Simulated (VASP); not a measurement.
# A series of single points on C

System: C (Fd-3m, 2 atoms in the cell).
Method: Kohn-Sham DFT of a periodic cell, PBEsol, VASP PAW PBE potentials, recommended, no spin polarisation (VASP 6.6.1).

The 7 runs differ only in the geometry, by an even scaling of the cell at fixed fractional positions. The structure derives from an entry of the Crystallography Open Database.

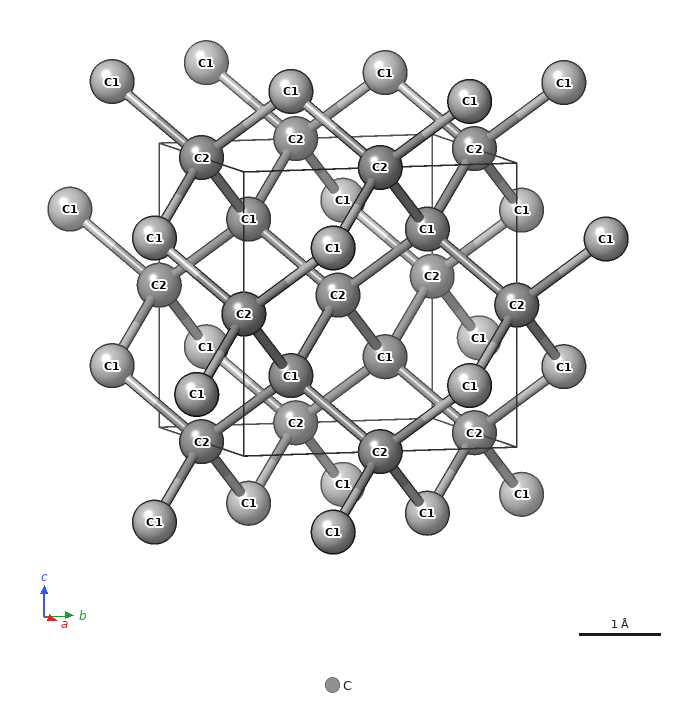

Figure 1. The structure of run 4 (ball-and-stick view of the cell 4 times as large as that of the calculation, set on its symmetry axes, seen slightly off an axis; neighbours outside the cell are drawn fainter; atoms are numbered from 1 in the order of the input).

## INCAR of run 4
```
PREC     = Accurate       # precision mode
ENCUT    = 520            # plane-wave cutoff, eV
EDIFF    = 1E-7           # SCF threshold, eV
ISMEAR   = -1             # smearing method
SIGMA    = 0.05           # smearing width, eV
LREAL    = False          # projectors in reciprocal space
LASPH    = True           # aspherical terms in the spheres
NELM     = 80             # most SCF steps
ALGO     = Normal         # electronic algorithm
ISIF     = 2              # what is computed and relaxed
LWAVE    = False          # write WAVECAR
LCHARG   = False          # write CHGCAR
GGA      = PS             # functional
NBANDS   = 11             # bands
```

## KPOINTS of run 4
```
Automatic mesh
0
Gamma
  13 13 13
```

## POSCAR of run 4
```
C
1.0
    0.0000000000      1.7833700000      1.7833700000
    1.7833700000      0.0000000000      1.7833700000
    1.7833700000      1.7833700000      0.0000000000
C
2
Direct
    0.7500000000      0.7500000000      0.7500000000
    0.5000000000      0.5000000000      0.5000000000
```

Command:
```bash
cat potpaw_PBE.64/C/POTCAR > POTCAR
mpirun -np 1 vasp_std > vasp.out
```

Run 2 differs from it as follows:
```diff
-    0.0000000000      1.7833700000      1.7833700000
-    1.7833700000      0.0000000000      1.7833700000
-    1.7833700000      1.7833700000      0.0000000000
+    0.0000000000      1.7592674508      1.7592674508
+    1.7592674508      0.0000000000      1.7592674508
+    1.7592674508      1.7592674508      0.0000000000
```

## Results, with one run withheld

```tsv
run	volume per atom (Å³)	free energy per atom, from the lowest run given (meV)	pressure (GPa)	gap on the mesh (eV)
1	5.332	23.17	26.54	4.15
2	5.445	?	?	?
3	5.558	0.69	5.41	4.06
4	5.672	0.00	−3.75	4.01
5	5.785	5.50	−12.10	3.97
6	5.899	16.65	−19.69	3.93
7	6.012	32.94	−26.60	3.89
```

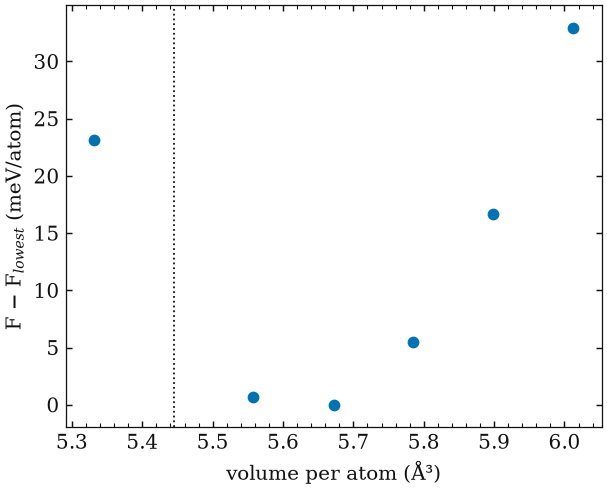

Figure 2. Free energy per atom of the runs given; the dotted line marks run 2.

Fit the runs given and predict run 2.

A cubic polynomial in V^(−2/3) (the Birch–Murnaghan form), fitted to the 6 runs given, misses them by at most 0.04 meV per atom. With x = V^(−2/3) − 0.31331 Å⁻², it reads F = 0.87514 − 995.46 x + 1.7915e+05 x² − 88863 x³ (meV per atom). At run 2 it gives 8.21 meV per atom, and the run itself gives 8.20. The slope of the fit gives a pressure −dF/dV of 15.76 GPa there, and the run prints 15.48 GPa. The two needn't agree exactly: the fit is approximate, and the printed stress carries an error of its own. The fit has its minimum at 5.627 Å³ per atom, where V d²F/dV² gives 451 GPa: the bulk modulus at this level, since symmetry fixes the shape and the positions. The gap on the mesh goes, without turning, from 4.15 eV in run 1 to 3.89 eV in run 7; run 2 has 4.10 eV. These are gaps of this functional on this mesh, which can miss the band edges; they aren't the measured gap.

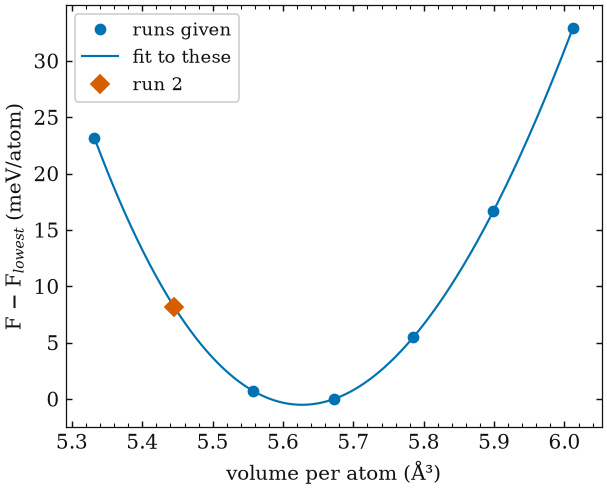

Figure 3. The fit and the withheld run.

## OSZICAR and lines of OUTCAR (run 2)
```
N       E                     dE             d eps       ncg     rms          rms(c)
DAV:   1     0.137681735716E+01    0.13768E+01   -0.47925E+03  1926   0.705E+02
DAV:   2    -0.195704740348E+02   -0.20947E+02   -0.20368E+02  2416   0.131E+02
DAV:   3    -0.199781374892E+02   -0.40766E+00   -0.40648E+00  2180   0.139E+01
DAV:   4    -0.199787787201E+02   -0.64123E-03   -0.64122E-03  1970   0.677E-01
DAV:   5    -0.199787793801E+02   -0.65994E-06   -0.65987E-06  2131   0.207E-02    0.590E+00
DAV:   6    -0.194241910363E+02    0.55459E+00   -0.28624E-01  1902   0.374E+00    0.348E+00
DAV:   7    -0.192318018555E+02    0.19239E+00   -0.34090E-01  2001   0.411E+00    0.752E-01
DAV:   8    -0.192324307484E+02   -0.62889E-03   -0.80380E-03  1953   0.713E-01    0.298E-02
DAV:   9    -0.192324477985E+02   -0.17050E-04   -0.14059E-05  2217   0.342E-02    0.221E-02
DAV:  10    -0.192324559363E+02   -0.81377E-05   -0.32691E-06  2001   0.160E-02    0.448E-03
DAV:  11    -0.192324557970E+02    0.13927E-06   -0.91454E-08  2233   0.261E-03    0.361E-04
DAV:  12    -0.192324557910E+02    0.59482E-08   -0.25547E-09  1008   0.498E-04
   1 F= -.19232456E+02 E0= -.19232456E+02  d E =-.269045E-11
[... from OUTCAR:]
  free energy    TOTEN  =       -19.23245579 eV
  energy without entropy =      -19.23245579  energy(sigma->0) =      -19.23245579
 E-fermi :  11.3519     XC(G=0): -13.6353     alpha+bet :-18.4066
  free  energy   TOTEN  =       -19.2324557910 eV
  energy  without entropy=      -19.2324557910  energy(sigma->0) =      -19.23245579
```

Wall times with 2 atoms in the input: PBEsol equation of state (5 runs), 7.4 to 8.8 s each; PBEsol single point, 15 s. They ran on one MPI rank of Intel Xeon Platinum 8259CL (Skylake/Cascade Lake). The times give a sense of scale, and aren't a controlled comparison. The hosts were shared with other jobs.
